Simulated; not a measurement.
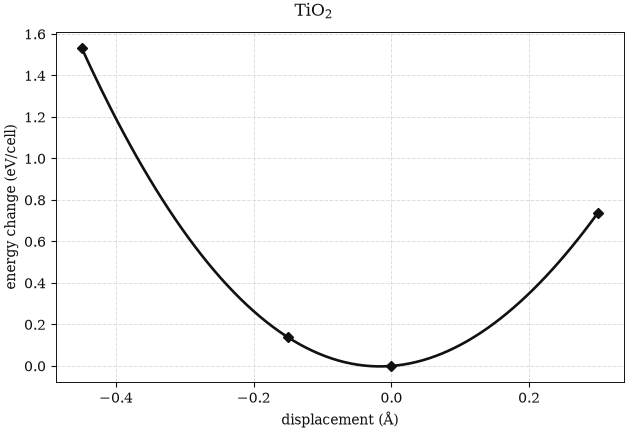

The picture above shows the energy change against displacement for TiO₂, space group I4_1/amd (No. 141).

Structure:
```yaml
crystal:
  lattice:
    - [2.67116, -2.67125, -0.02017]
    - [2.67116, 2.67125, -0.02017]
    - [-2.63534, 0.00000, 4.81205]
  atoms:
    - { symbol: Ti, position: [0.12497, 0.87503, 0.25000] }
    - { symbol: Ti, position: [0.87503, 0.12497, 0.75000] }
    - { symbol: O, position: [0.33228, 0.08225, 0.66454] }
    - { symbol: O, position: [0.66772, 0.91775, 0.33546] }
    - { symbol: O, position: [0.91775, 0.66772, 0.83546] }
    - { symbol: O, position: [0.08225, 0.33228, 0.16454] }
```

Method: one atom of a crystal moved along a line, all else fixed, by plane-wave density functional theory with PAW datasets, free energies less that of the undisturbed cell; scalar-relativistic. Level: r2SCAN, no spin polarisation.

```tsv
setting	value
wave cutoff	500 eV
k mesh	6×6×6
occupations	Gaussian
smearing width	0.05 eV
k shift	(0, 0, 0) (mesh steps)
start	relaxed
moved atom	1
direction	(-0.4436, -0.4379, -0.782) (Cartesian unit vector)
```

Question: Does the undistorted structure sit at the bottom of the curve?

Answer: Yes: the energy rises on both sides of the starting structure, which is therefore a minimum along this path.

The computed values:

```
displacement (Å)  energy change (eV/cell)
           -0.45                     1.53
           -0.15                     0.14
            0.00                     0.00
            0.30                     0.74
```

Run times: 4 of the runs behind this (r2SCAN single point; inputs of 6 atoms) needed 53 s to 2.1 min of wall time each, on one thread of Intel Xeon at 2.5 GHz (Skylake/Cascade Lake). Launch command: `dft run input.yaml --threads 1 --pin off --max-ram 2560MiB --backend cpu --events-out ev --progress --plain --runs-dir out`. The hosts were shared, and the program was a development build.
